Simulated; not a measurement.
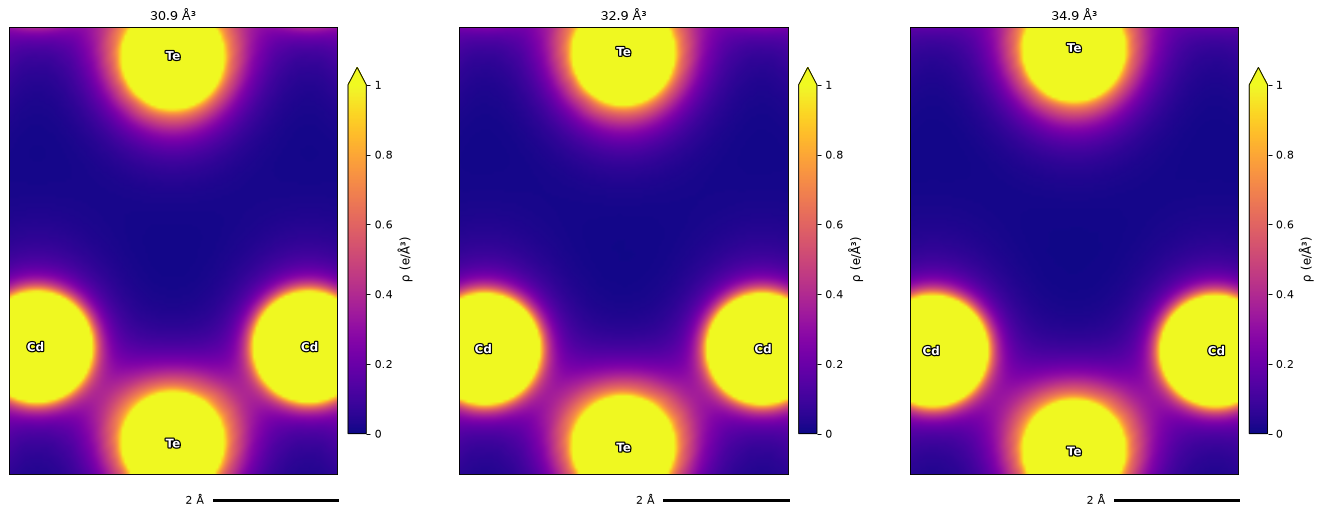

CdTe. The valence charge density (pseudo) of cells scaled evenly to different volumes (given per atom above each panel), on the (11̄0) plane of each (indices in the axes of the cell below), at one length scale and on one colour scale.

Level of theory: Kohn-Sham DFT of a periodic cell, PBE, built-in PAW.

Core electrons are frozen (PAW), and the valence fields are smoothed inside the atomic spheres.

The largest cell:

```yaml
crystal:
  lattice:
    - [0.00000, 3.26786, 3.26786]
    - [3.26786, 0.00000, 3.26786]
    - [3.26786, 3.26786, 0.00000]
  atoms:
    - { symbol: Te, position: [0.75000, 0.75000, 0.75000] }
    - { symbol: Cd, position: [0.00000, 0.00000, 0.00000] }
```

| volume (Å³/atom) | Cd–Te contact in the plane (Å) | ρ at its midpoint (e/Å³) | pressure (GPa) | gap on the mesh (eV) | 
| --- | --- | --- | --- | --- |
| 30.95 | 2.719 | 0.400 | 8.1 | 1.06 | 
| 31.60 | 2.738 | ? | ? | ? | 
| 32.92 | 2.776 | 0.368 | 4.2 | 0.87 | 
| 34.90 | 2.830 | 0.340 | 1.5 | 0.70 | 

Question: Estimate the missing row, and compare with the calculation.

Answer: Over the known rows ln ρ falls by 1.46 per Å of Cd–Te distance (a least-squares line), which gives 0.389 e/Å³ at 2.738 Å; the calculation gives 0.389 e/Å³. For the pressure, a straight line in volume between the neighbouring rows gives 6.8 GPa; the calculation gives 6.7. For the gap on the mesh, a straight line in volume between the neighbouring rows gives 1.00 eV; the calculation gives 1.00.

Run times: 4 timed runs behind this (PBE single point; inputs of 2 atoms) took 2.1 to 2.4 s of wall time each, on 2 threads of Arm Neoverse V1. Launch command: `dft run input.yaml --threads 2 --pin off --max-ram 5120MiB --backend cpu --events-out ev --progress --plain --runs-dir out`. The hosts were shared, and the program was a development build.
